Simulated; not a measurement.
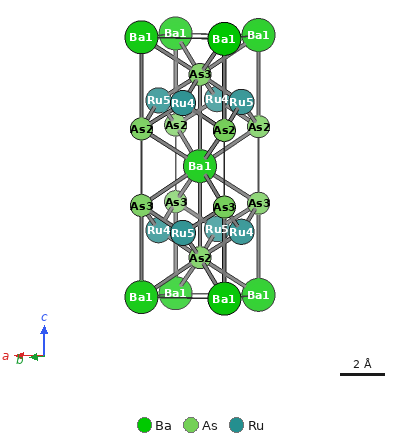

Fig. 1: The structure as given in the input (ball-and-stick view of the cell 2 times as large as that of the calculation, set on its symmetry axes, seen at an oblique angle; atoms are numbered from 1 in the order of the input).

BaRu2As2: band-structure calculation

BaRu2As2 (I4/mmm, 5 atoms in the cell), computed with DFT LDA, scalar-relativistic, plane waves, PAW, no spin polarisation.

The structure derives from a Materials Project entry. Figures and captions count atoms from 1; the log counts them from 0 in places.

The program's output
```
scf.n_extra_bands = 12 over 36 filled bands (N_el = 72.0): the run solves 48 bands
Engine: dft, x86_64-unknown-linux-gnu
Pseudopotentials: kind: paw
Pseudopotential: Ba, paw, valence charge 10, recommended cutoff 420 eV (normal), Ba.paw
Pseudopotential: As, paw, valence charge 15, recommended cutoff 420 eV (normal), As.paw
Pseudopotential: Ru, paw, valence charge 16, recommended cutoff 420 eV (normal), Ru.paw
Functional definition: SPW92
  exchange = slater_x
  correlation = pw_c
Crystal: 5 atoms, lattice volume = 100.941 Å³
Basis set: ecut = 420 eV, 1951 PW (Γ)
Bands: 48, of which v1, the nominal top of the filled ones, is band 36 counted from 1 (35 counted from 0)
Symmetry: 16 space group operations
Space group: I4/mmm (ITA 139), of the structure as read, at distance tolerance 4.7e-5 Å
k-points: 163 of 1728
Non-local potential: Ba, projectors of the file, l = 0: 3, l = 1: 2, l = 2: 2, l = 3: 2
Non-local potential: As, projectors of the file, l = 0: 2, l = 1: 2, l = 2: 3, l = 3: 1
Non-local potential: Ru, projectors of the file, l = 0: 3, l = 1: 2, l = 2: 2, l = 3: 1
PAW form: soft (Blöchl's): semilocal exchange-correlation on the pseudo side does not see the compensation charge
PAW frozen core: Ba, regenerated for the run's functional, and the local potential with it (the file was generated under x = pbe(κ = 0.804, μ = 0.2195149727645171), c = pbe(β = 0.06672455060314922))
PAW frozen core: As, regenerated for the run's functional, and the local potential with it (the file was generated under x = pbe(κ = 0.804, μ = 0.2195149727645171), c = pbe(β = 0.06672455060314922))
PAW frozen core: Ru, regenerated for the run's functional, and the local potential with it (the file was generated under x = pbe(κ = 0.804, μ = 0.2195149727645171), c = pbe(β = 0.06672455060314922))
PAW one-centre angular grid: Ba, 194 points (default); XC on 64 Gauss nodes
PAW one-centre angular grid: As, 590 points (default); XC on 64 Gauss nodes
PAW one-centre angular grid: Ru, 590 points (default); XC on 64 Gauss nodes
Initial density: superposition of atomic densities (neutral atoms: chi_scale 0, normalization atom), corrected by the library's trained network
Initial wavefunctions: pseudopotential atomic-orbital guess
Functional: x = slater, c = lda
SCF iter   1: F=—  HF=-26847.084811 eV  |F-HF|=—  |Δ(HF+E_count)|=         —  Δρ=5.78e-3  dr2=4.86e-2  ethr=1.77e-3  ⟨swp⟩=7.9  Hψ=34223  notcnv=0  defer=236
preconditioner: auto → Kerker (q_TF=auto, 2.579 Å⁻¹)  [metal: Δε(μ)=0.011 eV  Ē_g=9.752 eV  σ=0.100 eV  W_gap=0.06  n_scr=32 (ndim 8)  ℏωp=21.6 eV  f_vac=0.000  D(μ)=1.51/eV (n_scr^D=10)]
SCF iter   2: F=—  HF=-26847.079399 eV  |F-HF|=—  |Δ(HF+E_count)|=   5.41e-3  Δρ=3.49e-3  dr2=1.72e-2  ethr=6.76e-5  ⟨swp⟩=1.1  Hψ=9192  notcnv=0  defer=279
SCF iter   3: F=—  HF=-26847.074815 eV  |F-HF|=—  |Δ(HF+E_count)|=   4.58e-3  Δρ=1.29e-3  dr2=6.08e-3  ethr=2.38e-5  ⟨swp⟩=2.0  Hψ=11762  notcnv=0  defer=279
SCF iter   4: F=—  HF=-26847.074196 eV  |F-HF|=—  |Δ(HF+E_count)|=   6.18e-4  Δρ=8.71e-4  dr2=3.12e-3  ethr=8.45e-6  ⟨swp⟩=1.4  Hψ=6964  notcnv=0  defer=279
SCF iter   5: F=—  HF=-26847.073599 eV  |F-HF|=—  |Δ(HF+E_count)|=   5.98e-4  Δρ=2.01e-4  dr2=1.19e-4  ethr=4.34e-6  ⟨swp⟩=2.0  Hψ=8681  notcnv=0  defer=279
SCF iter   6: F=—  HF=-26847.073580 eV  |F-HF|=—  |Δ(HF+E_count)|=   1.88e-5  Δρ=3.92e-5  dr2=3.03e-6  ethr=1.65e-7  ⟨swp⟩=2.0  Hψ=10711  notcnv=0  defer=279
SCF iter   7: F=—  HF=-26847.073650 eV  |F-HF|=—  |Δ(HF+E_count)|=   7.05e-5  Δρ=1.01e-5  dr2=9.37e-8  ethr=1.39e-10  ⟨swp⟩=15.4  Hψ=68862  notcnv=0
SCF iter   8: F=—  HF=-26847.073650 eV  |F-HF|=—  |Δ(HF+E_count)|=   6.65e-8  Δρ=7.04e-6  dr2=1.40e-7  ethr=1.30e-10  ⟨swp⟩=9.9  Hψ=52219  notcnv=0
SCF iter   9: F=-26847.073650 eV  HF=-26847.073650 eV  |F-HF|=1.23e-8  |Δ(HF+E_count)|=   3.86e-8  Δρ=2.32e-6  dr2=1.48e-8  ethr=1.30e-10  ⟨swp⟩=6.5  Hψ=48448  notcnv=0
SCF 1 converged in 9 iterations: F = -26847.073650 eV  dr2 = 1.48e-8
  greatest PAW one-centre occupation: 1.000 electrons in one spin orbital (limit 2), on the Ru atom at site 4 (counted from 0), in its partial waves of l = 0
NSCF: frozen V_eff on 130 k-points
NSCF: frozen V_eff on 480 k-points
SCF converged after 9 iterations
Free energy (F): -26847.073650 eV
Harris-Foulkes:  -26847.073650 eV  (|F-HF|=1.23e-8)
Internal energy: -26847.065929 eV  (E = F + TS)
E sigma→0 (E₀):  -26847.069790 eV
Entropy (-TS):   -0.007721 eV (-1.544 meV/atom)
Fermi energy:    14.529704 eV
--- Per-component energies (eV) ---
  E_band       = -715.186222
  E_kinetic    = 1418.632954
  E_local      = -8801.514301  (includes V_loc(G=0)·N_el)
  E_nonlocal   = -566.156296
  E_hartree    = 4027.352522
  E_xc         = -708.115084
  E_vxc        = -778.490347  (∫ρ·V_xc dr)
  E_paw        = -15253.127327  (= ΣΔE_a)
  E_vpaw       = -42.352946  (= ΣTr[D̂ρ^β])
  E_aug_tail   = -0.000438  (compensation charges beyond the density's cutoff)
  E_ewald      = -6969.714306
  E_core_change = 5.576346  (= ΣΔE_core)
  E_smearing   = -0.007721  (= −TS)
  E_closure    = -0.000000  (closes the sum)
  Σ components = -26847.073650   (vs F -26847.073650, Δ=0.00e0)
--- Forces (eV/Å), atoms counted from 1 ---
  atom   1  Ba     0.00000000     0.00000000     0.00000000
  atom   2  As    -0.00000000     0.00000000    -0.00031824
  atom   3  As    -0.00000000    -0.00000000     0.00031824
  atom   4  Ru     0.00000000     0.00000000     0.00000000
  atom   5  Ru     0.00000000    -0.00000000     0.00000000
  max |Σ_I F_I| component: 3.04e-18 eV/Å
--- Stress (GPa, compression-positive) ---
        0.014370       0.000000       0.000000
        0.000000       0.014370       0.000000
        0.000000      -0.000000       0.006954
  P = ⅓ Tr σ = 0.0119 GPa (0.119 kbar)
--- Band table (eV; the first three rows and the last of 163) ---
  k-point 0: bands = ["-57.6551", "-57.6084", "-27.9567", "-27.9567", "-27.7068", "-27.7068", "-27.6643", "-27.6065", "-21.2221", "-21.2175", "-21.2175", "-21.2119", "-21.2119", "-21.2105", "-21.2089", "-21.2064", "-21.2042", "-21.2035", "-13.3116", "1.2118", "1.6156", "1.6156", "1.9664", "3.4608", "8.7269", "9.9206", "9.9206", "10.2664", "10.5390", "11.4739", "11.4739", "13.2910", "13.4462", "14.3337", "14.3611", "14.3611", "14.8268", "15.7825", "17.0688", "17.6037", "17.6037", "18.2809", "19.1984", "19.2745", "19.9262", "20.3979", "20.3979", "21.0310"]
  k-point 1: bands = ["-57.6535", "-57.6099", "-27.9590", "-27.9386", "-27.7262", "-27.7052", "-27.6620", "-27.6082", "-21.2222", "-21.2181", "-21.2178", "-21.2127", "-21.2121", "-21.2106", "-21.2089", "-21.2062", "-21.2041", "-21.2035", "-13.3054", "1.2457", "1.3945", "1.5779", "2.2445", "3.4437", "8.8794", "9.7358", "10.0049", "10.2558", "10.6803", "11.2399", "11.5768", "13.2465", "13.4778", "14.1576", "14.1971", "14.2114", "14.9109", "15.8161", "16.6794", "17.5285", "17.7907", "18.3205", "19.2951", "19.6094", "19.8481", "20.0623", "20.4970", "21.4614"]
  k-point 2: bands = ["-57.6492", "-57.6141", "-27.9652", "-27.8890", "-27.7788", "-27.7007", "-27.6559", "-27.6126", "-21.2224", "-21.2197", "-21.2186", "-21.2148", "-21.2126", "-21.2111", "-21.2089", "-21.2058", "-21.2040", "-21.2038", "-13.2886", "1.1474", "1.3352", "1.4771", "2.6455", "3.4039", "9.0625", "9.6031", "10.2416", "10.3189", "10.6368", "10.9884", "11.7178", "13.1254", "13.4573", "13.7660", "13.8071", "13.8837", "15.1110", "15.9194", "15.9229", "17.9500", "18.0457", "18.2284", "18.8793", "19.4897", "20.0590", "20.2349", "20.9202", "21.1335"]
  k-point 162: bands = ["-57.6551", "-57.6084", "-27.9567", "-27.9567", "-27.7068", "-27.7068", "-27.6643", "-27.6065", "-21.2222", "-21.2167", "-21.2167", "-21.2127", "-21.2127", "-21.2104", "-21.2063", "-21.2063", "-21.2061", "-21.2043", "-13.3096", "0.7834", "1.6239", "1.6239", "2.8552", "3.0726", "8.8436", "9.7268", "9.7268", "9.9719", "10.5433", "11.5354", "11.5354", "12.7205", "14.2364", "14.3536", "14.8276", "14.8276", "15.1768", "15.7824", "16.2391", "17.9807", "17.9807", "18.8245", "19.0906", "19.1238", "19.7919", "19.7919", "20.2365", "20.4264"]
--- Löwdin populations: 5 sites ---
  site symbol       q [e]
     0     Ba      8.3300
     1     As     15.3688
     2     As     15.3688
     3     Ru     16.1071
     4     Ru     16.1071
  spilling = 0.009974 (of n_electrons = 72.000000)
--- Bader charges: 5 sites ---
  site symbol  charge [e]  shift [e]
     0     Ba      1.2120     0.0000
     1     As     -0.3607     0.0012
     2     As     -0.3607     0.0012
     3     Ru     -0.2453     0.0012
     4     Ru     -0.2453     0.0012
  estimated error of the sums over rays = 7.6e-4 e
```

File bader_charges.tsv
```
# site	symbol	x_ang	y_ang	z_ang	partial_charge_e	electrons	volume_ang3	relative_density_drop	shared_charge_e	partial_wave_shift_e
# quadrature_error_electrons = 7.6e-4
0	Ba	0.0000	0.0000	0.0000	1.21199	54.78801	25.39	-	1.21199	0.00000
1	As	0.0000	0.0000	7.7248	-0.36068	33.36068	19.92	-	-0.36068	0.00124
2	As	0.0000	0.0000	4.2048	-0.36071	33.36071	19.92	-	-0.36071	0.00124
3	Ru	0.0000	2.0569	2.9824	-0.24529	44.24529	17.86	-	-0.24529	0.00124
4	Ru	2.0569	0.0000	2.9824	-0.24530	44.24530	17.86	-	-0.24530	0.00124
```

File populations.tsv
```
# site	symbol	l	j	q
# orbitals = lowdin
# n_electrons = 72.000000
# spilling = 0.009974
0	Ba	0_5S	-	1.947658
0	Ba	0_6S	-	0.427998
0	Ba	1_5P	-	5.954334
1	As	0_4S	-	1.650976
1	As	1_4P	-	3.719518
1	As	2_3D	-	9.998342
2	As	0_4S	-	1.650976
2	As	1_4P	-	3.719518
2	As	2_3D	-	9.998342
3	Ru	0_4S	-	1.957935
3	Ru	0_5S	-	0.550614
3	Ru	1_4P	-	5.988913
3	Ru	2_4D	-	7.609659
4	Ru	0_4S	-	1.957935
4	Ru	0_5S	-	0.550614
4	Ru	1_4P	-	5.988913
4	Ru	2_4D	-	7.609659
```

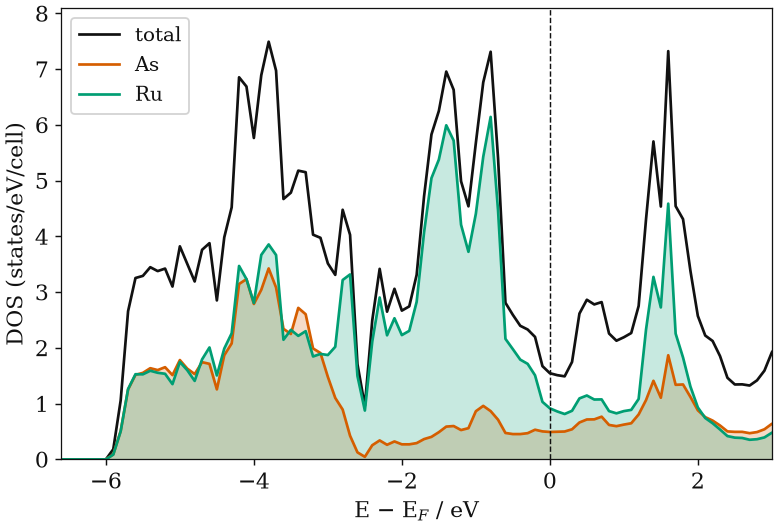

Fig. 2: Density of states (projected on Löwdin-orthogonalised atomic shells), with energies from the Fermi level. There are states at the Fermi level: a metal at this level of theory.

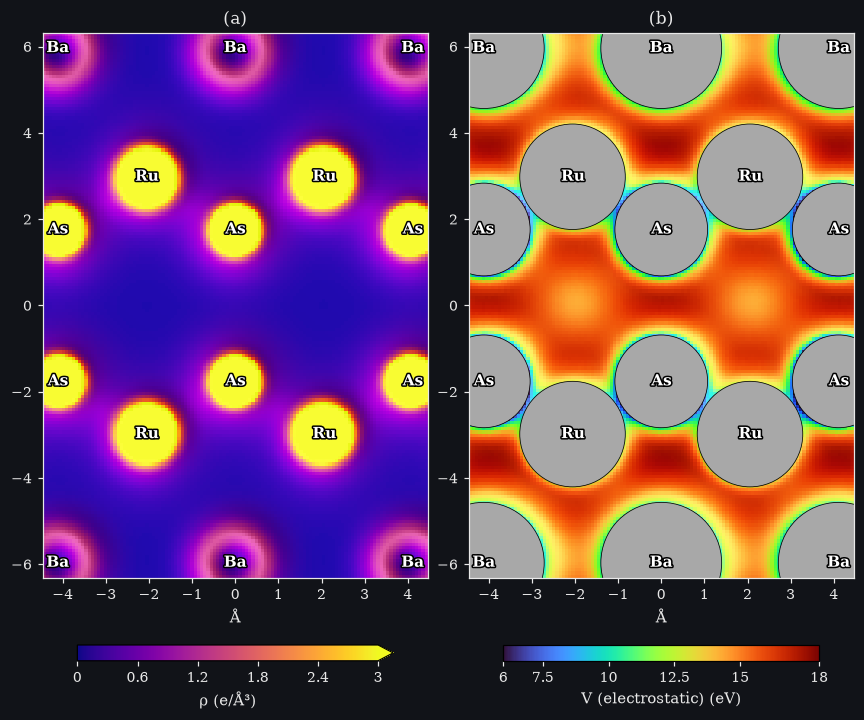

Fig. 3: (a) valence electron density; (b) electrostatic potential energy of an electron on the (010) plane of the conventional cell. Grey discs, where drawn, cover atomic cores. Atoms in the plane: Ba, As and Ru. As–Ru (2.39 Å): the density is about 0.62 e/Å³ at the midpoint. Away from the nuclei the density in this plane falls to 0.03 e/Å³ at its lowest. Outside the cores the potential energy rises away from the atoms and is highest about 1.9 Å from the nearest atoms; outside the discs it spans about 11 eV, and its zero is arbitrary. The fields are those of the smooth PAW valence density.

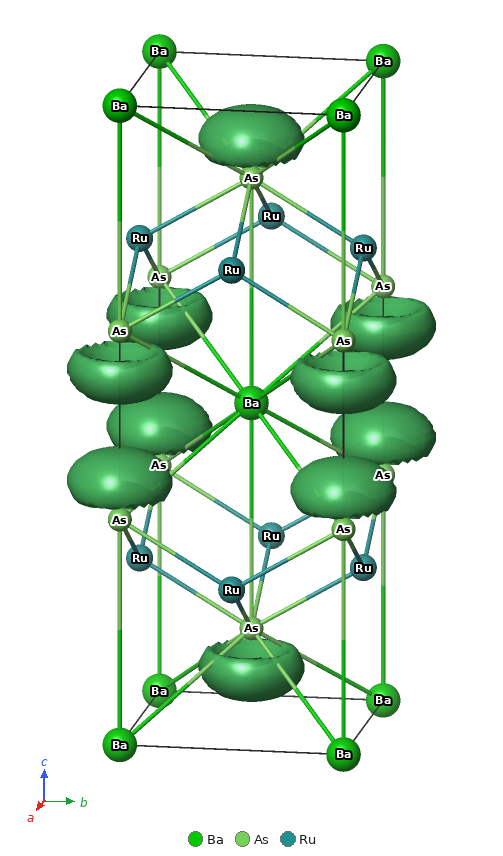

Fig. 4: Isosurface of the electron localisation function at 0.65 (green), seen slightly off an axis. Core shells and regions of very low density are left out. Sticks mark near contacts. The outline is the cell set on symmetry axes. Profiles from the grid: As–Ru (2.39 Å): the ELF is about 0.40 at the midpoint. Ba–As (3.40 Å): the ELF peaks at about 0.65 in the valence shell of As, 0.9 Å from its nucleus, and drops to about 0.10 between the two atoms (no shared pair; the contact is polar).

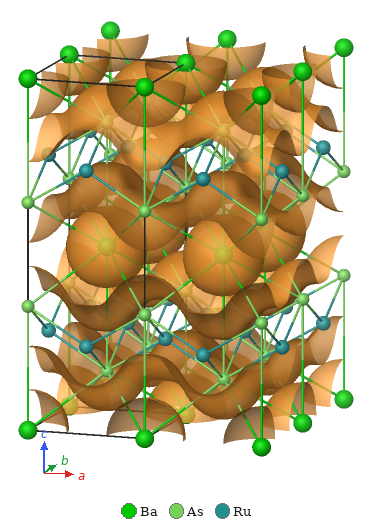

Fig. 5: Isosurface of the valence pseudo-density at 0.2 e/Å³ (orange), seen slightly off an axis. Sticks mark near contacts. The outline is the cell set on symmetry axes. At this value the density is joined into sheets; it holds about 95 % of the electrons treated as valence (semicore included). It is pinched off along the Ba–As (3.40 Å) contacts. On the grid the lowest density along these lines, outside the cores, is 0.61 e/Å³ (As–Ru, 2.39 Å) and 0.11 e/Å³ (Ba–As, 3.40 Å).

This output came from the following input.

Input
```yaml
crystal:
  lattice:
    - [-2.0568622543, 2.0568622543, 5.9648092004]
    - [2.0568622543, -2.0568622543, 5.9648092004]
    - [2.0568622543, 2.0568622543, -5.9648092004]
  atoms:
    - { symbol: Ba, position: [0.0, 0.0, 0.0] }
    - { symbol: As, position: [0.647531045, 0.647531045, 0.0] }
    - { symbol: As, position: [0.352468955, 0.352468955, 0.0] }
    - { symbol: Ru, position: [0.75, 0.25, 0.5] }
    - { symbol: Ru, position: [0.25, 0.75, 0.5] }
basis:
  ecutwfc: 420
kpoints:
  mp_grid: { grid: [12, 12, 12] }
  band_path:
    path:
      - [[0.0, 0.0, 0.0], [0.0, 0.0, 0.5], [0.25, 0.25, 0.25], [0.0, 0.5, 0.0], [0.0, 0.0, 0.0], [0.5, 0.5, -0.5], [0.27972743, 0.72027257, -0.27972743]]
      - [[-0.27972743, 0.27972743, 0.27972743], [0.0, 0.0, 0.0]]
      - [[0.0, 0.0, 0.5], [-0.05945485, 0.05945485, 0.5]]
      - [[0.5, 0.5, -0.05945485], [0.5, 0.5, -0.5]]
    npoints: 14
hamiltonian:
  xc: lda
scf:
  occupations: { method: gaussian, width: 0.1 }
  n_extra_bands: 12
output:
  forces: true
  stress: true
  eigenvalues: true
  populations: true
  dos: { projected: true, de: 0.02, nscf_kmesh: { grid: [18, 18, 18] } }
  bader: true
  write_density: true
  write_potential: true
  elf: true
  volumetric_format: npy
```

Launched with:
```bash
dft run input.yaml --threads 2 --pin off --max-ram 5120MiB --backend cpu --events-out ev --progress --plain --runs-dir out
```

Key numbers

```json
{"quantity": "outcome", "value": "converged"}
{"quantity": "space group (tolerance 0.01 Å)", "value": "I4/mmm (139)"}
{"quantity": "electrons treated", "value": "72"}
{"quantity": "free energy", "value": "−26847.0737 eV"}
{"quantity": "Fermi energy", "value": "14.530 eV"}
{"quantity": "gap on the k-point mesh", "value": "none (metallic)"}
{"quantity": "pressure", "value": "0.01 GPa"}
{"quantity": "largest force (length of the vector)", "value": "under 0.001 eV/Å"}
{"quantity": "hardware", "value": "2 threads of AMD EPYC (Zen 3), 32 GiB of memory available, shared host"}
{"quantity": "wall time", "value": "3 min (CPU time 6 min)"}
{"quantity": "peak memory", "value": "1.5 GiB"}
```
